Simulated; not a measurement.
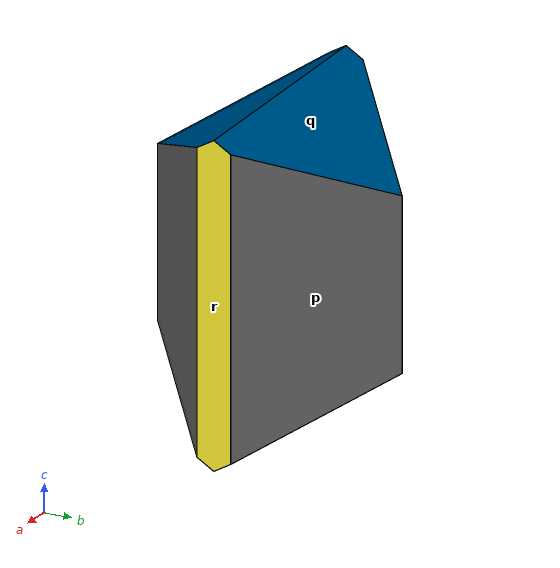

Crystal habit computed by the BFDH rule (growth rate of a face proportional to 1/d, systematic absences taken into account). This is a geometric estimate, not an energy calculation. Faces of one form share a colour. Cell of SiO₂: space group Ima2 (No. 46), a = 9.917 Å, b = 8.630 Å, c = 5.162 Å, α = 90.00°, β = 90.00°, γ = 90.00°. Source: the geometry relaxed with DFT, PBE, plane waves, PAW. Forms under 0.4 % of the area are left out. Forms are taken in the Laue class: a face and its opposite count as one form.

Q: Index the forms that can be seen.

A: grey (p): {110} (d = 6.51 Å, 60 % of the area); blue (q): {011} (d = 4.43 Å, 32 % of the area); yellow (r): {200} (d = 4.96 Å, 8 % of the area).

The PBE relaxation behind this (12 atoms in its input) took 2.6 min on one NVIDIA H100 GPU, with 2 threads of AMD EPYC 7R13 (Zen 3). The host was shared with other jobs. The program was a development build.
